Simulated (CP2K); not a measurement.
## CuPd: 6 runs along one coordinate

System: CuPd (Pm-3m, 2 atoms in the cell).
Method: Kohn-Sham DFT of a periodic cell, PBEsol, GTH-PBE with UZH-TZVP basis, no spin polarisation (CP2K 2026.2).

The 6 runs differ only in the geometry, by an even scaling of the cell at fixed fractional positions. The structure derives from an entry of the Crystallography Open Database.

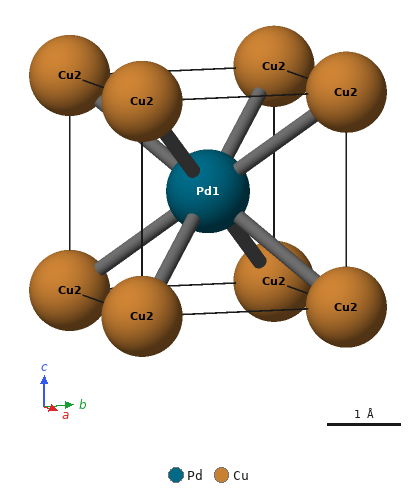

Figure 1. The structure of run 4 (ball-and-stick view of the cell of the calculation, seen slightly off an axis; atoms are numbered from 1 in the order of the input). An atom can appear more than once, as a periodic image.

**Input of run 4**
```
&GLOBAL
  PROJECT cupd_eos
  RUN_TYPE ENERGY_FORCE
  PRINT_LEVEL LOW
&END GLOBAL
&FORCE_EVAL
  METHOD QS
  STRESS_TENSOR ANALYTICAL
  &DFT
    BASIS_SET_FILE_NAME BASIS_MOLOPT_UZH
    POTENTIAL_FILE_NAME POTENTIAL_UZH
    WFN_RESTART_FILE_NAME previous-RESTART.kp
    &MGRID
      CUTOFF 500
      REL_CUTOFF 60
      NGRIDS 4
    &END MGRID
    &QS
      METHOD GPW
      EPS_DEFAULT 1.0E-10
    &END QS
    &KPOINTS
      SCHEME MONKHORST-PACK 9 9 9
      GAMMA_CENTERED T
      SYMMETRY T
      SYMMETRY_BACKEND SPGLIB
    &END KPOINTS
    &SCF
      SCF_GUESS RESTART
      EPS_SCF 1.0E-6
      MAX_SCF 100
      ADDED_MOS 16
      CHOLESKY OFF
      EPS_EIGVAL 1.0E-7
      &DIAGONALIZATION ON
        ALGORITHM STANDARD
      &END DIAGONALIZATION
      &MIXING ON
        METHOD BROYDEN_MIXING
        ALPHA 0.4
        BETA 1.5
        NBUFFER 8
      &END MIXING
      &SMEAR ON
        METHOD FERMI_DIRAC
        ELECTRONIC_TEMPERATURE 580.23
      &END SMEAR
    &END SCF
    &XC
      &XC_FUNCTIONAL
        &GGA_X_PBE_SOL
        &END GGA_X_PBE_SOL
        &GGA_C_PBE_SOL
        &END GGA_C_PBE_SOL
      &END XC_FUNCTIONAL
    &END XC
    &PRINT
      &KPOINTS ON
      &END KPOINTS
      &MULLIKEN ON
      &END MULLIKEN
      &MO ON
        ENERGIES T
        OCCUPATION_NUMBERS T
        &EACH
          QS_SCF 0
        &END EACH
        ADD_LAST NUMERIC
      &END MO
    &END PRINT
  &END DFT
  &SUBSYS
    &CELL
      A 3.0077886562 0.0000000000 0.0000000000
      B 0.0000000000 3.0077886562 0.0000000000
      C 0.0000000000 0.0000000000 3.0077886562
      PERIODIC XYZ
    &END CELL
    &COORD
      SCALED
      Pd  0.5000000000 0.5000000000 0.5000000000
      Cu  0.0000000000 0.0000000000 0.0000000000
    &END COORD
    &KIND Pd
      BASIS_SET TZVP-MOLOPT-PBE-GTH-q18
      POTENTIAL GTH-PBE-q18
    &END KIND
    &KIND Cu
      BASIS_SET TZVP-MOLOPT-PBE-GTH-q11
      POTENTIAL GTH-PBE-q11
    &END KIND
    &PRINT
      &ATOMIC_COORDINATES ON
      &END ATOMIC_COORDINATES
      &CELL ON
      &END CELL
    &END PRINT
  &END SUBSYS
  &PRINT
    &FORCES ON
    &END FORCES
    &STRESS_TENSOR ON
    &END STRESS_TENSOR
  &END PRINT
&END FORCE_EVAL
```

Command:
```bash
OMP_NUM_THREADS=1 cp2k.psmp -i cupd_eos.inp -o cupd_eos.out
```

Lattice vectors (Å) and fractional positions of run 4:
```
   3.007789    0.000000    0.000000
   0.000000    3.007789    0.000000
   0.000000    0.000000    3.007789
Pd  0.500000  0.500000  0.500000
Cu  0.000000  0.000000  0.000000
```

Run 2 differs from it as follows:
```diff
-      A 3.0077886562 0.0000000000 0.0000000000
-      B 0.0000000000 3.0077886562 0.0000000000
-      C 0.0000000000 0.0000000000 3.0077886562
+      A 2.9476166712 0.0000000000 0.0000000000
+      B 0.0000000000 2.9476166712 0.0000000000
+      C 0.0000000000 0.0000000000 2.9476166712
```

**Results, with one run withheld**

```csv
run,volume per atom (Å³),"free energy per atom, from the lowest run given (meV)",pressure (GPa)
1,12.538,17.29,9.79
2,12.805,?,?
3,13.072,0.00,0.95
4,13.605,7.89,−6.03
5,13.872,20.36,−8.89
6,14.139,37.29,−11.40
```

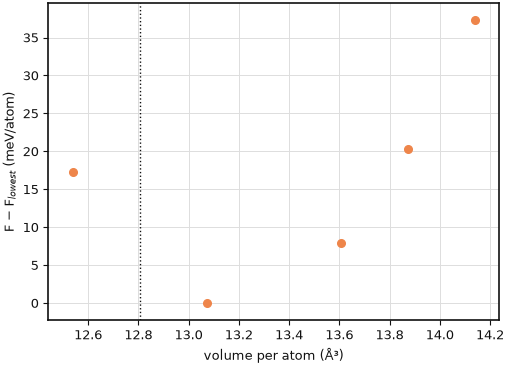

Figure 2. Free energy per atom of the runs given; the dotted line marks run 2.

What should run 2 give?

A cubic polynomial in V^(−2/3) (the Birch–Murnaghan form), fitted to the 5 runs given, misses them by at most 0.13 meV per atom. With x = V^(−2/3) − 0.17704 Å⁻², it reads F = 2.7123 − 2534.3 x + 5.2935e+05 x² − 9.3802e+05 x³ (meV per atom). At run 2 it gives 5.17 meV per atom, and the run itself gives 4.97. The slope of the fit gives a pressure −dF/dV of 5.14 GPa there, and the run prints 5.10 GPa. The fit has its minimum at 13.155 Å³ per atom, where V d²F/dV² gives 182 GPa: the bulk modulus at this level, since symmetry fixes the shape and the positions.

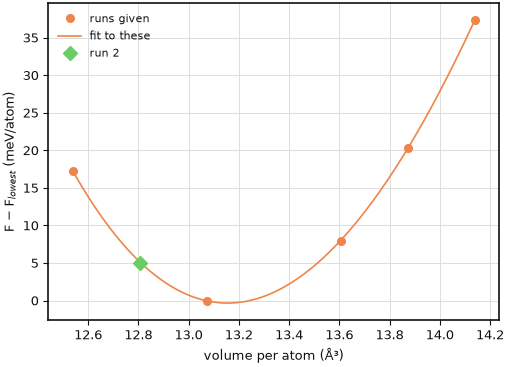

Figure 3. The fit and the withheld run.

**Some lines of the output (run 2)**
```
[...]
 CELL| Volume [angstrom^3]:                                            25.610203
 CELL_REF| Volume [angstrom^3]:                                        25.610203
                        Smear method:                                FERMI_DIRAC
  Step     Update method      Time    Convergence         Total energy    Change
  Fermi energy:                                                 0.41591476099505
  Total energy:                                              -174.20415838738720
  Total energy (extrapolated to T->0):                       -174.20389091073406
 MO| E(Fermi):            0.415915 a.u.         11.317616 eV
```

Timing: 6 timed runs behind this (PBEsol single point; inputs of 2 atoms) took 1.7 to 2.6 min of wall time each (median 1.8 min), on one thread of Arm Neoverse V2. The hosts were shared, so the times are rough.
